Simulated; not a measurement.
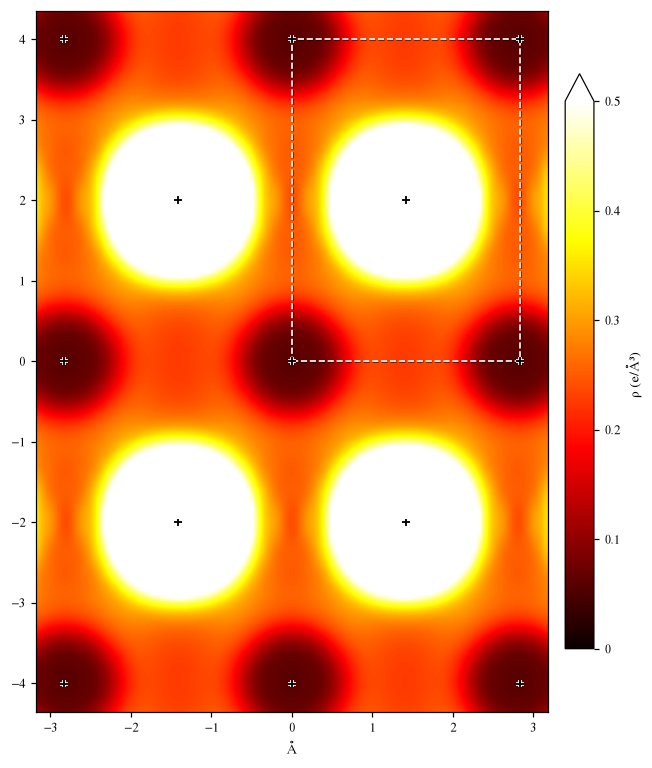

The valence charge density (pseudo) on a plane through atoms (crosses mark nuclei in the plane).

Theory: DFT LDA, scalar-relativistic, plane waves, PAW.

Candidates:
A. Al4Ni4H (slab), a = 2.83 Å, b = 4.01 Å, c = 25.01 Å, α = 90.00°, β = 90.00°, γ = 90.00°. Relaxed with some atoms or directions held in place (force components of up to 0.7 eV/Å remain); computed without spin polarisation.
B. AlNi, a = 2.83 Å, b = 2.83 Å, c = 2.83 Å, α = 90.00°, β = 90.00°, γ = 90.00°. Space group Pm-3m; computed without spin polarisation.
C. SbAs, a = 4.03 Å, b = 4.03 Å, c = 10.42 Å, α = 90.00°, β = 90.00°, γ = 120.00°. Space group R3m; a cell that goes back to a database of computed crystals (as listed there, or changed since), not necessarily the ambient phase.

Question: Which candidate gave the map?

Answer: Candidate B: AlNi on the (11̄0) plane of the conventional cell, which holds Al and Ni. Al–Ni (2.45 Å): the density is about 0.32 e/Å³ at the midpoint.

Wall-clock times: LDA cell relaxation (2 runs, 2 atoms), 5.5 to 70 s each on 1 to 2 threads; LDA relaxation (9 atoms), 2.7 min on one thread. They ran on Arm Neoverse V2 or Intel Xeon 6975P-C (Granite Rapids). This isn't a like-for-like benchmark. The hosts were shared with other jobs. The program was a development build.
